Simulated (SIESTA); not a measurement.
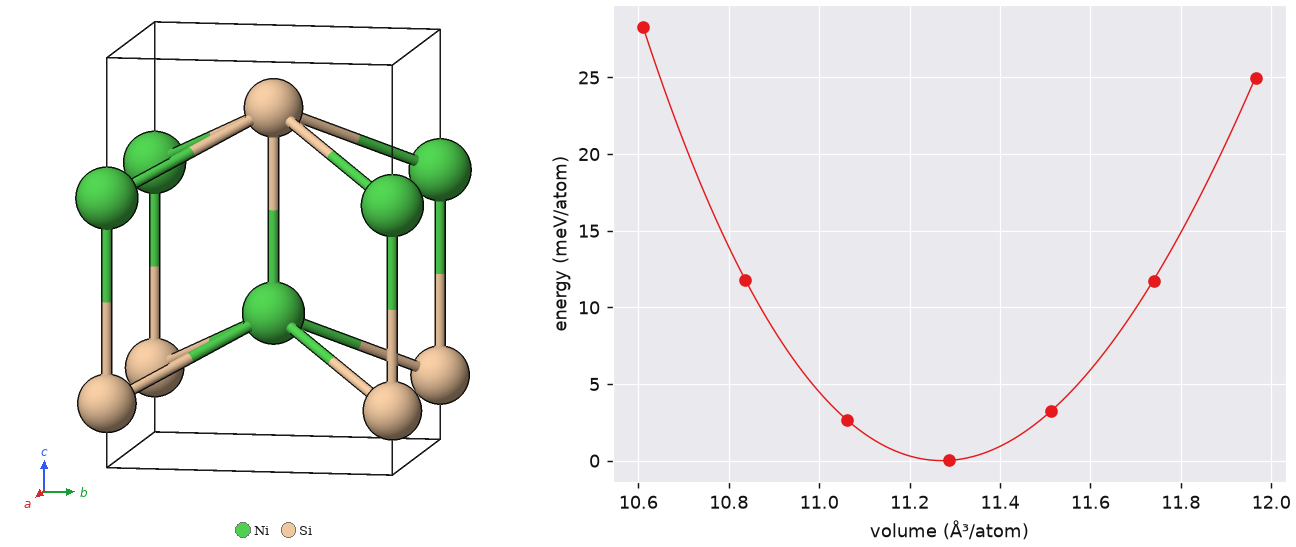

The plot gives the computed energy against volume for SiNi, space group Pmmn (No. 59). The conventional cell is drawn beside the plot.

Cell as given: a = 2.943 Å, b = 3.280 Å, c = 4.677 Å, α = 90.00°, β = 90.00°, γ = 90.00°; 4 atoms.

Calculation (SIESTA 5.4.2): DFT in numerical atomic orbitals with pseudopotentials, collinear spins; energies at scaled volumes of the given cell, shape and fractions fixed, counted from the fit's minimum, third-order Birch-Murnaghan fit. Level: PBEsol, collinear spin.

```csv
setting,value
k mesh,7×6×4
occupations,Fermi–Dirac
smearing width,0.05 eV
potentials,"PseudoDojo 0.4 standard, converted to PSML, two zetas on semicore shells"
program settings,"basis DZP, mesh cutoff 800 Ry"
```

This calculation gives: equilibrium volume 11.27 Å³/atom and bulk modulus 209 GPa.

Now the level changes from PBEsol to LDA. Predict the effect.

The equilibrium volume falls from 11.27 to 10.98 Å³/atom (−2.6 %) and the bulk modulus rises from 209 to 221 GPa (+5.7 %).

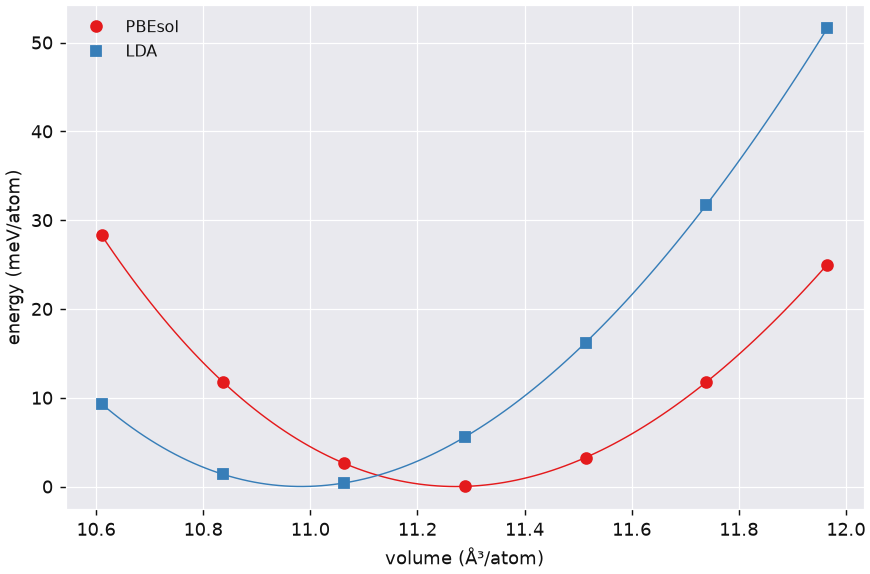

The two results together.

For both, limits of the calculation: mulliken charges of long orbitals; short basis over semicore shells; the atomic fractions, and in a volume scan the shape, are frozen while scaling, which makes layered, chain and framework solids too stiff.

V0 and the bulk modulus come from third-order Birch–Murnaghan fits.

Wall times with 4 atoms in the input, where recorded: LDA single point (6 runs), 4 to 4.4 min each; PBEsol single point (7 runs), 4.2 to 4.5 min each; LDA equation of state, 29 min; PBEsol equation of state, 30 min. They ran on one thread of Arm Neoverse V2. The times give a sense of scale, and aren't a controlled comparison. The hosts were shared with other jobs.
